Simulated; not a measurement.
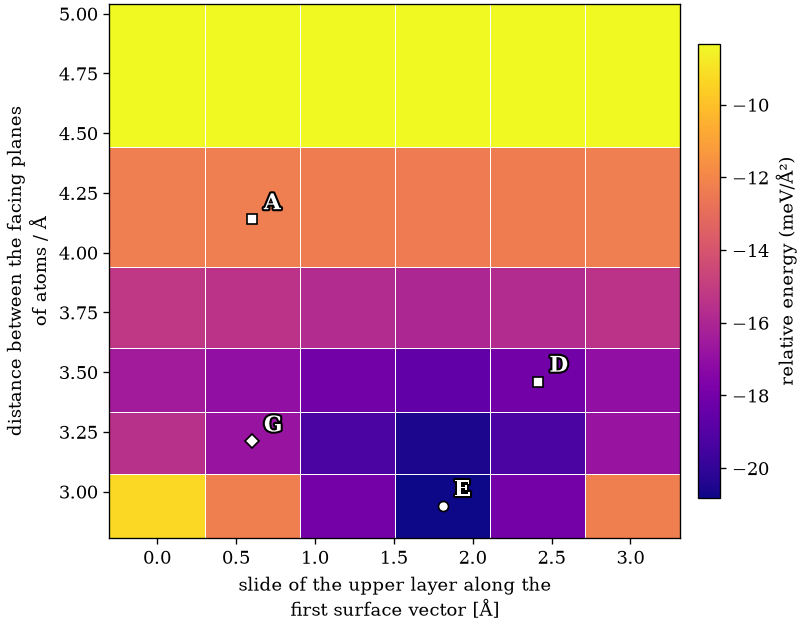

A bilayer of two HfS₂ sheets (1T type), the upper one turned by 180 degrees about the normal (6 atoms in the cell). The upper layer of a bilayer is slid along a line and lifted, both layers rigid. Coordinates scanned: (1) slide of the upper layer along the first surface vector, from S4 above S3; (2) distance between the facing planes of atoms. Grid: 6 × 6 points; 24 points were computed and 12 follow by symmetry. Points are written as (first, second). Energies: meV/Å², counted from the two layers apart. Computed with DFT PBE+D3(BJ), scalar-relativistic, plane waves, PAW. Settings: cutoff 420 eV, k-mesh 9×9×1, gaussian smearing 0.05 eV, no spin polarisation.

The picture shows one coloured cell a grid point, lettered points.

**What kind of point is each of A, D: minimum, saddle, maximum or slope?**

A: on a slope; D: on a slope. (In these two coordinates alone; a stationary point may lie a little off the grid point.)

**Rank the lettered points by energy, lowest first.**

E (−20.8 meV/Å²), D (−18.1 meV/Å²), G (−16.8 meV/Å²), A (−12.3 meV/Å²).

PAW datasets: the set soft_1.

The run behind this (6 atoms in its input) took 15 min of wall time on one thread of AMD EPYC 7R43 (Zen 3). Command: `dft run input.yaml --threads 1 --pin off --max-ram 3072MiB --backend cpu --events-out ev --progress --plain --runs-dir out`. The host was shared, and the program was a development build.
